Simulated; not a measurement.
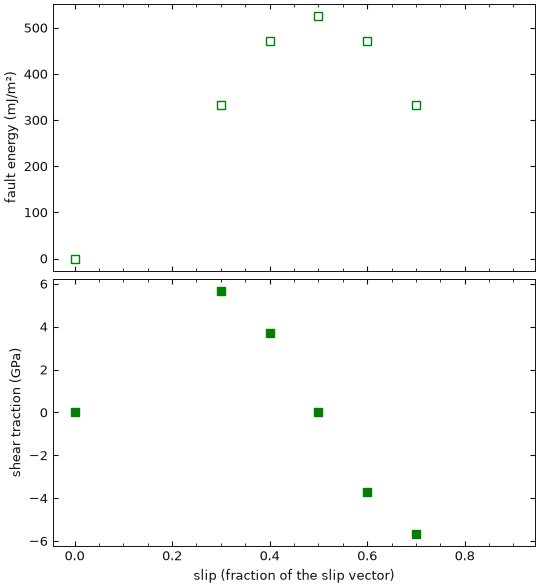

The figure shows the fault energy and shear traction against slip for Al, space group P6_3/mmc (No. 194).

The given structure:
```
CELL_PARAMETERS angstrom
-2.83628 0.00000 0.00000
-1.41814 -2.45629 0.00000
0.00000 0.00000 18.64430
ATOMIC_POSITIONS crystal
Al 0.00000 0.00000 0.18750
Al 0.00000 0.00000 0.68750
Al 0.33333 0.33333 0.81250
Al 0.33333 0.33333 0.31250
Al 0.00000 0.00000 0.93750
Al 0.00000 0.00000 0.43750
Al 0.66667 0.66667 0.06250
Al 0.66667 0.66667 0.56250
```

Calculation: rigid slide of a crystal across a plane by tilting cell vector c, one fault a cell, unrelaxed, by plane-wave density functional theory with PAW datasets, free energies less that of the undisturbed cell; scalar-relativistic. Level: PBEsol, no spin polarisation.

```
          setting                                       value
      wave cutoff                                      420 eV
           k mesh                                     19×19×3
      occupations                                    Gaussian
   smearing width                                     0.15 eV
          k shift                      (0, 0, 0) (mesh steps)
            start                                     relaxed
height of the cut               0 (fraction of cell vector c)
      slip vector  (1, 0) (multiples of cell vectors a and b)
```

The points at slip 0.6, 0.7, 0.8 and 0.9 follow from computed ones by symmetry.

The points at slip 0.1, 0.2, 0.8 and 0.9 are left out of the plot. What values does the calculation give there?

| slip (fraction of the slip vector) | fault energy (mJ/m²) | shear traction (GPa) |
| --- | --- | --- |
| 0.1 | 47.0 | 3.21 |
| 0.2 | 172.0 | 5.35 |
| 0.8 | 172.0 | −5.35 |
| 0.9 | 47.0 | −3.21 |

Cost: 6 of the runs behind this (PBEsol single point; inputs of 8 atoms) needed 2.3 to 23 s of wall time each (median 18 s), on 2 threads of AMD EPYC 9R45 (Zen 5). Launch command: `dft run input.yaml --threads 2 --pin off --max-ram 5120MiB --backend cpu --events-out ev --progress --plain --runs-dir out`. The hosts were shared with other jobs. The program was a development build.
